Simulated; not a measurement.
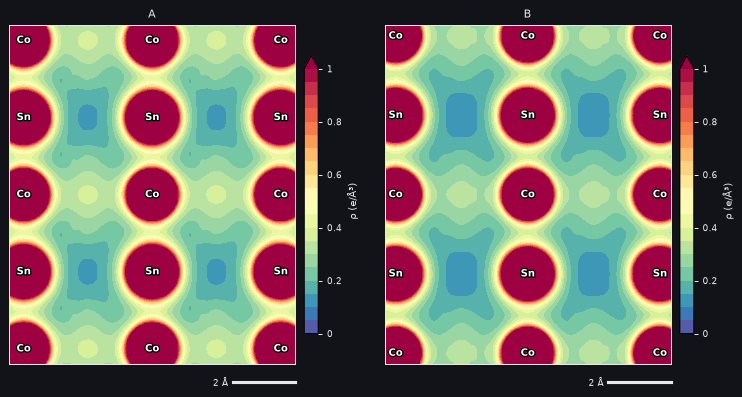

Co3Sn2. The valence electron density of two cells that differ in size, on the (010) plane of each (indices in the axes of the calculation cell), at one length scale and on one colour scale; one has 14.4 and the other 15.7 Å³ an atom.

Method: DFT PBEsol, scalar-relativistic, plane waves, PAW.

The larger cell:

```
Co Sn
1.0
     4.22299    0.00000    0.00000
    -2.11150    3.65722    0.00000
     0.00000    0.00000    5.06685
Co Sn
3 2
Direct
  0.00000 0.00000 0.74636
  0.00000 0.00000 0.25364
  0.66667 0.33333 0.00000
  0.66667 0.33333 0.50000
  0.33333 0.66667 0.00000
```

The smaller cell: a = 4.107 Å, b = 4.107 Å, c = 4.928 Å, α = 90.00°, β = 90.00°, γ = 120.00°.

Which panel shows the smaller cell, and what does the compression change?

Panel A is the smaller cell, by 8 % in volume. From the larger cell to the smaller, one Co–Sn contact goes from 2.53 to 2.46 Å, and the density at its midpoint from 0.38 to 0.42 e/Å³; the pressure goes from −8 to 5 GPa.

Cost: of two timed runs behind this (PBEsol single point; inputs of 5 atoms), the shorter needed 38 s of wall time and the longer 51 s, on one thread of Arm Neoverse V2. The hosts were shared, and the program was a development build.
